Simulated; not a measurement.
Band edges of a Te2Mo monolayer (space group of the slab cell P-6m2).

Input

```yaml
crystal:
  lattice:
    - [3.51819975, 0.0, 0.0]
    - [-1.75909988, 3.04685036, 0.0]
    - [0.0, 0.0, 16.6051888]
  atoms:
    - { symbol: Te, position: [0.33333333, 0.66666667, 0.39144391] }
    - { symbol: Te, position: [0.33333333, 0.66666667, 0.60855609] }
    - { symbol: Mo, position: [0.66666667, 0.33333333, 0.5] }
basis:
  ecutwfc: 420
kpoints:
  mp_grid: { grid: [24, 24, 1] }
hamiltonian:
  xc: pbe
scf:
  occupations: { method: gaussian, width: 0.05 }
output:
  forces: true
  eigenvalues: true
  eigenstates:
    nscf_kmesh: { grid: [42, 42, 1] }
    top_band: c12
    de_dk: true
    localisation: true
checkpoint:
  write: ck
  compress: false
  write_wavefunctions: false
  write_every: 100000
magnetization:
  noncollinear: true
  spin_orbit: true
```

Command:

```sh
dft run input.yaml --threads 1 --pin off --max-ram 3072MiB --backend cpu --events-out ev --progress --plain --runs-dir out
```

All numbers here come from an electronic-structure code, DFT PBE, spin-orbit coupling, plane waves, PAW; levels and slopes on a dense k mesh at the converged density. Non-magnetic. Mesh 42×42×1, interpolated with the band slopes. The geometry was not relaxed.

Masses come from a second pass at points close to the extrema; at the energies drawn a band may no longer be parabolic.

The gap is direct, 1.01 eV at this level of theory, which underestimates gaps and can reorder valleys that lie close.

Valence band: two equivalent maxima at K, mass 0.61 mₑ in all directions. Band 46 forms the valence edge; band 45 begins 0.22 eV lower (at K).
Conduction band: two equivalent minima at K, mass 0.51 mₑ in all directions; six equivalent minima on the K–Γ line, 0.12 eV above the edge, principal masses 0.40 and 1.15 mₑ; three equivalent minima at M, 0.33 eV above the edge, principal masses 1.50 and 1.55 mₑ. Band 47 forms the conduction edge; band 48 begins 0.04 eV higher (at K). Another band lies within 0.06 eV there, so the masses may hold only close to the extrema.

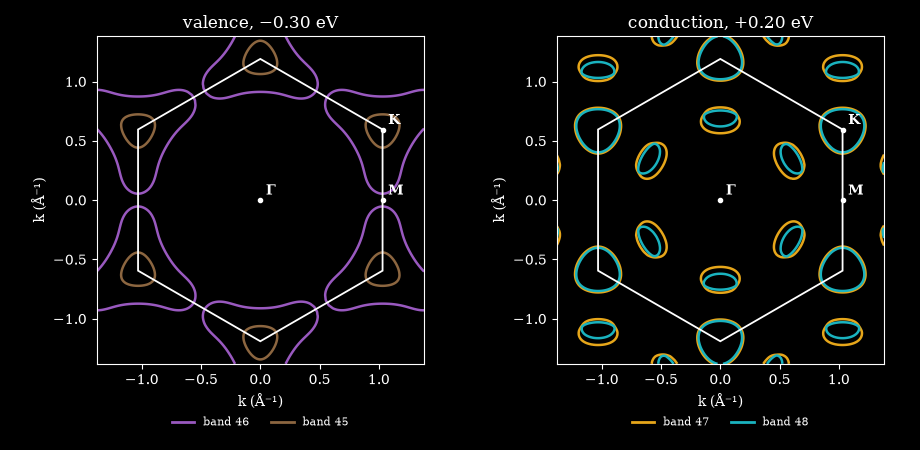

Constant-energy contours near the two band edges, measured from each edge.

Time for the whole run: 22 min on 1 thread of Arm Neoverse N1, with other jobs on the host, peak memory 1.6 GiB.
